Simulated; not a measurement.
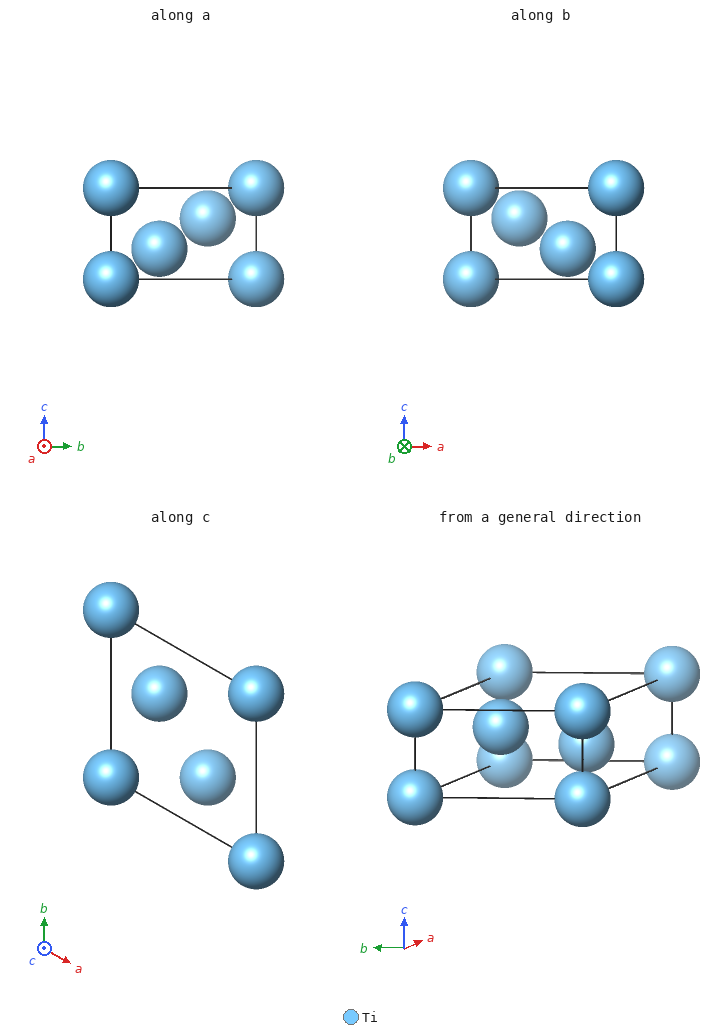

Shown here is a spheres-only view of the crystal, taken along the a axis, along the b axis, along the c axis and from a general direction. The parallelepiped is the conventional unit cell.

Cell constants: a = 4.95 Å, b = 4.95 Å, c = 2.69 Å, α = 90.00°, β = 90.00°, γ = 120.00°.

Question: How many atoms count towards one cell?

Answer: 3 (titanium), counting shared atoms by their share.

Question: What lattice type does the structure have?

Answer: Rhombohedral (trigonal R) lattice; the crystal system is trigonal.

Question: Identify the space group.

Answer: R-3m (No. 166), with Ti on 3a.

The initial geometry was a measured structure from the Crystallography Open Database. The cell was then strained or its atoms displaced on purpose. The program was used for an electronic-structure calculation on it.

At this level of theory the cell isn't at rest (stretched, at -9 GPa), so its distances can differ from those at equilibrium, the more so the softer the solid.

The PBE single point behind this took 4.6 s on one thread (processor not recorded). The program was a development build.
